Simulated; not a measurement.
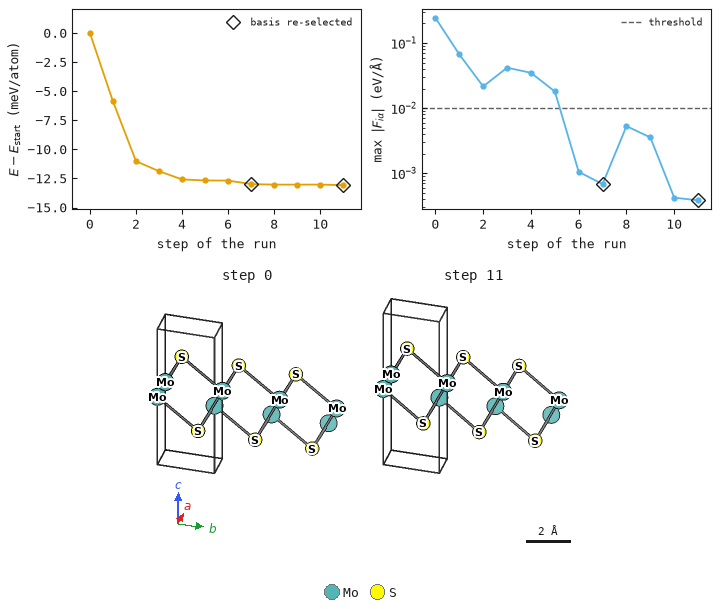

First and last geometry of a relaxation of crystalline MoS₂ (set up in P-3m1), with the history of the run. Style: ball-and-stick. Shown: the cell of the calculation, repeated 1 × 3 × 1 with one cell outlined, from a free direction.

The run lets cell and atoms move.

Computed with Kohn-Sham DFT of a periodic cell, HSE06, built-in PAW.

Input
```yaml
crystal:
  lattice:
    - [3.2274645616, 0.0, 0.0]
    - [-1.6137322808, 2.7950663001, 0.0]
    - [0.0, 0.0, 6.31247342]
  atoms:
    - { symbol: Mo, position: [0.0, 0.0, 0.5] }
    - { symbol: S, position: [0.6666666667, 0.3333333333, 0.74468068] }
    - { symbol: S, position: [0.3333333333, 0.6666666667, 0.25531932] }
hamiltonian:
  xc: hse06
  pseudopotentials: { kind: paw }
kpoints:
  mp_grid: { grid: [6, 6, 4] }
scf:
  occupations: { method: fermi_dirac, width: 0.05 }
output:
  forces: true
  stress: true
  eigenvalues: true
relax:
  f_tol: 0.01
  max_steps: 40
  cell: { stress_tol: 0.05 }
```

> What do the curves and the structures tell?

It converged. The largest moves relative to the cell, 0.16 Å, are those of S atoms. Mo stays in place. The volume changes by +7.3 %, with a = b 3.227 → 3.165 Å (−1.9 %), c 6.312 → 7.045 Å (+11.6 %). Among the contacts that change: Mo–S 2.420 → 2.404 Å. The space group stays P-3m1 (No. 164). The energy falls by 13.1 meV per atom in 9 accepted moves (11 points after the start). Largest force component: 0.24 eV/Å at the start, 0.00038 eV/Å at the end. The pressure goes from −3.22 to 0.00 GPa. The SCF was repeated twice at an unchanged geometry on a basis and grid sized afresh for the cell, which shifted the energy by 0.3 meV per atom at most.

| step | E − E(0), meV/atom | largest force component, eV/Å | pressure, GPa | volume, Å³/atom | note |
| --- | --- | --- | --- | --- | --- |
| 0 | 0.00 | 0.2441 | -3.22 | 18.982 |  |
| 1 | -5.87 | 0.0670 | 1.88 | 18.267 |  |
| 2 | -11.01 | 0.0216 | 0.40 | 18.940 |  |
| 3 | -11.87 | 0.0419 | 0.30 | 19.257 |  |
| 4 | -12.58 | 0.0349 | 0.22 | 19.716 |  |
| 5 | -12.67 | 0.0180 | -0.08 | 19.879 |  |
| 6 | -12.68 | 0.0010 | 0.01 | 19.988 |  |
| 7 | -12.98 | 0.0007 | 0.04 | 19.988 | same geometry, new basis |
| 8 | -13.03 | 0.0053 | 0.05 | 20.177 |  |
| 9 | -13.03 | 0.0035 | 0.02 | 20.330 |  |
| 10 | -13.02 | 0.0004 | 0.01 | 20.370 |  |
| 11 | -13.07 | 0.0004 | 0.00 | 20.370 | same geometry, new basis |

Limits of the set-up: without a dispersion correction the spacing of layers or molecules that only dispersion holds together is unreliable.

The HSE06 cell relaxation behind this (3 atoms in its input) took 2.9 min of wall time on one NVIDIA H100 GPU, with 2 threads of AMD EPYC 7R13 (Zen 3). The host was shared, so the time is rough. The program was a development build.
